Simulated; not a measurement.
Here is a crystal structure:

```cif
data_structure
_symmetry_space_group_name_H-M 'P 1'
_symmetry_Int_Tables_number 1
_cell_length_a 4.6404
_cell_length_b 4.6404
_cell_length_c 3.0061
_cell_angle_alpha 90.000
_cell_angle_beta 90.000
_cell_angle_gamma 90.000
_cell_volume 64.73
loop_
_atom_site_label
_atom_site_type_symbol
_atom_site_fract_x
_atom_site_fract_y
_atom_site_fract_z
_atom_site_occupancy
Ti1 Ti 0.00000 0.00000 0.00000 1
Ti2 Ti 0.50000 0.50000 0.50000 1
O1 O 0.19435 0.19435 0.50000 1
O2 O 0.30565 0.69435 0.00000 1
O3 O 0.69435 0.30565 0.00000 1
O4 O 0.80565 0.80565 0.50000 1
```

Q: Give a crystallographic description of this input.

A: The structure is one of TiO$_{2}$. It is primitive tetragonal, space group P4_2/mnm (No. 136). Prototype: rutile. It has 6 atoms to the cell (2 Ti, 4 O). Ti is coordinated by six O in a distorted octahedral arrangement at 1.97 to 2.01 Å. O is coordinated by three Ti at 1.97 to 2.01 Å. Some metal-metal contacts may not be counted. The bonds build a three-dimensional framework.

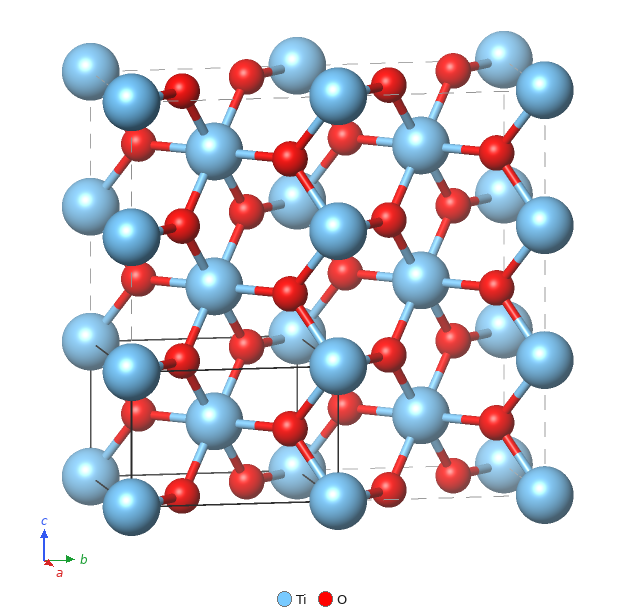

View slightly off an axis, drawn as a ball-and-stick model. One conventional unit cell is drawn solid; the view covers 1×2×3 cells. Colours: titanium blue, oxygen red.

The cell started as a structure listed in the Materials Project. Earlier steps of the study, as a rule a relaxation of our own, may have changed the cell and positions, so they can lie some per cent off the listed ones. An electronic-structure calculation with the program was run on it.

Run time: a run of the calculation behind this (6 atoms in its input) took 6.4 s on 4 threads of Arm Neoverse V1, with a peak memory of 0.49 GiB. Launch command: `dft run input.yaml --threads 4 --pin off --max-ram 10240MiB --backend cpu --events-out ev --progress --plain --runs-dir out`. The host was shared, so the time is rough. The program was a development build.
